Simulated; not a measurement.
A series of calculations on HfN

**1. A change**

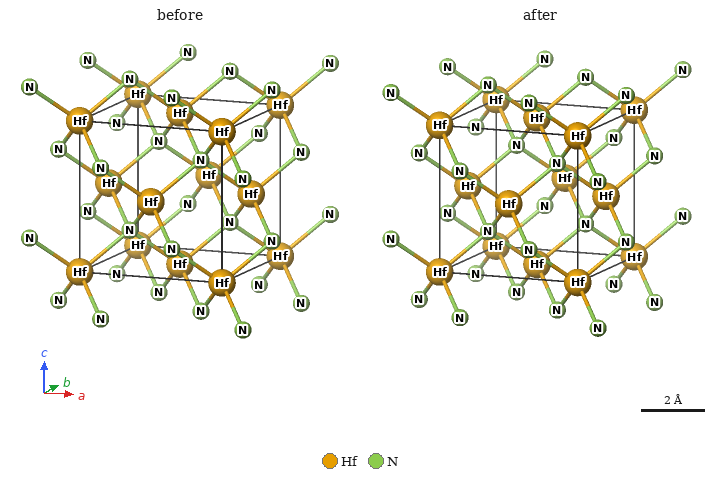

Left: a symmetric starting cell of HfN. Right: the same structure after one change, at the same scale. A ball-and-stick model of the conventional cell (4 times the calculation's cell), seen slightly off an axis. Lengths and directions refer to the drawn axes.

The calculation used DFT PBE, scalar-relativistic, plane waves, PAW. Settings: plane-wave cutoff 420 eV; k-point mesh 14 × 14 × 14; occupations gaussian; smearing width 0.1 eV; no spin polarisation.

> What distinguishes the right structure from the left one?

All lengths are scaled by −3.0 % (volume −8.7 %), the atoms keeping their fractional coordinates. No relaxation follows. The starting cell wasn't computed here and needn't be at equilibrium, so the pressure needn't be due to the change alone.

> What does the change do?

The pressure is 22.0 GPa (not all of it need come from the change, since the unchanged cell can be under pressure at this level too). All forces vanish by symmetry. Some distances before and after: Hf–N 2.126 → 2.062 Å. The space group stays F-43m (No. 216).

**2. A change**

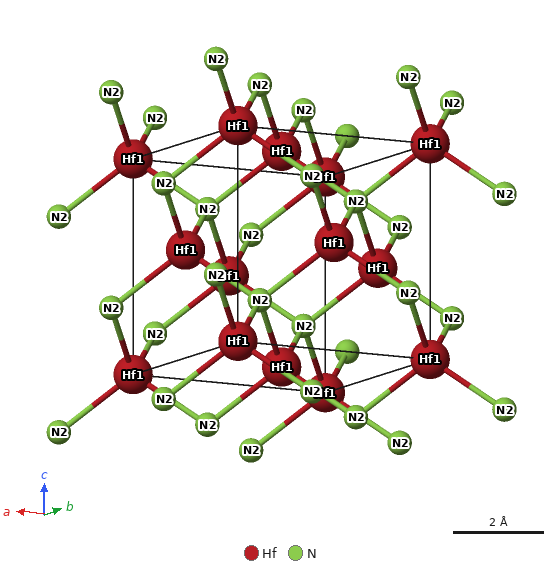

This is a symmetric starting cell of HfN. A ball-and-stick model of the conventional cell (4 times the calculation's cell), seen from a free direction. Lengths and directions refer to the drawn axes.

Level of theory: DFT LDA, scalar-relativistic, plane waves, PAW. Set-up: plane-wave cutoff 420 eV; k-point mesh 14 × 14 × 14; occupations gaussian; smearing width 0.1 eV; no spin polarisation.

Now this is done to it. All lengths are scaled by +4.9 % (volume +15.5 %), the atoms keeping their fractional coordinates. No relaxation follows. The starting cell wasn't computed here and needn't be at equilibrium, so the pressure needn't be due to the change alone.

### Predict the response.

Some distances before and after: Hf–N 2.126 → 2.231 Å. The space group stays F-43m (No. 216). The pressure is −27.9 GPa (not all of it need come from the change, since the unchanged cell can be under pressure at this level too). All forces vanish by symmetry.

Drawn alike, the variant:

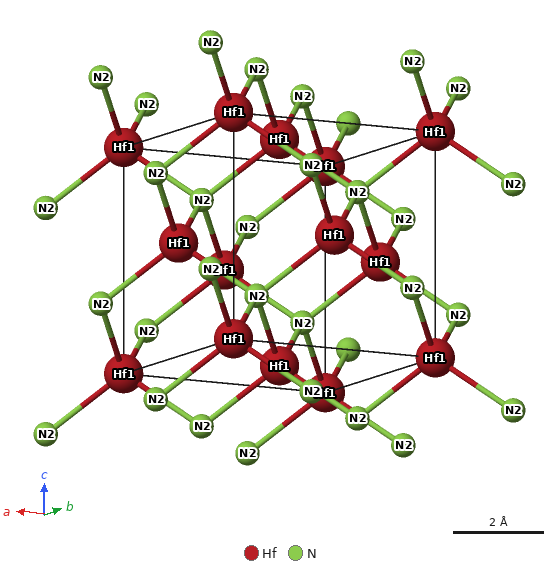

**3. Distortion**

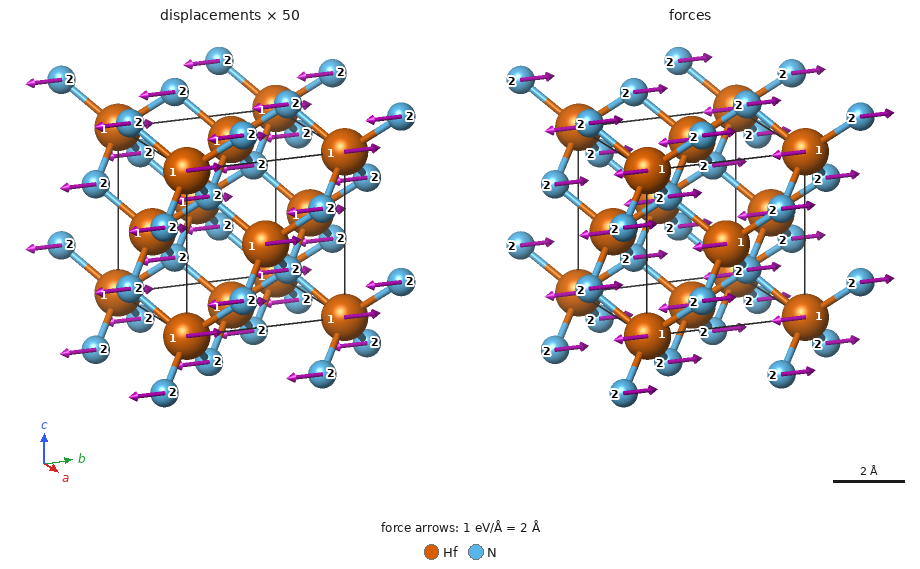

Left: a symmetric starting cell of HfN, with purple arrows for the displacements applied to it. Right: the displaced structure with the computed forces. Style: ball-and-stick. Shown: the conventional cell (4 times the calculation's cell), slightly off an axis. Lengths and directions refer to the drawn axes.

Method: DFT PBE, scalar-relativistic, plane waves, PAW. Settings: plane-wave cutoff 420 eV; k-point mesh 14 × 14 × 14; occupations gaussian; smearing width 0.1 eV; no spin polarisation.

Q: Describe the distortion and the response.

A: Atoms are displaced by 0.02 Å: Hf1 0.02 Å along +b, N2 0.02 Å along −b. No relaxation follows. The starting cell wasn't computed here and needn't be at equilibrium, so the pressure needn't be due to the change alone. Near-neighbour distances before and after: Hf–N 2.126 → 2.100 to 2.152 Å. The space group (tolerance 0.01 Å) goes from F-43m (No. 216) to Imm2 (No. 44). The pressure is 0.9 GPa (not all of it need come from the change, since the unchanged cell can be under pressure at this level too). The principal stresses (compression positive) are 3.5 GPa along [1 0 1], 0.8 GPa along b, −1.6 GPa along [1 0 −1]. The largest forces, 0.53 eV/Å, act on Hf1 and N2; on Hf1 it points along −b. The forces point mostly back against the displacements (cosine −1.00).

Wall-clock times with 2 atoms in the input: LDA single point, 11 s; PBE single point (2 runs), 9.6 to 45 s each. They ran on one thread (processor not recorded). Launch command: `dft run input.yaml --threads 1 --pin off --max-ram 1331MiB --backend cpu --events-out ev --progress --plain --runs-dir out`. The times give a sense of scale, and aren't a controlled comparison. The program was a development build.
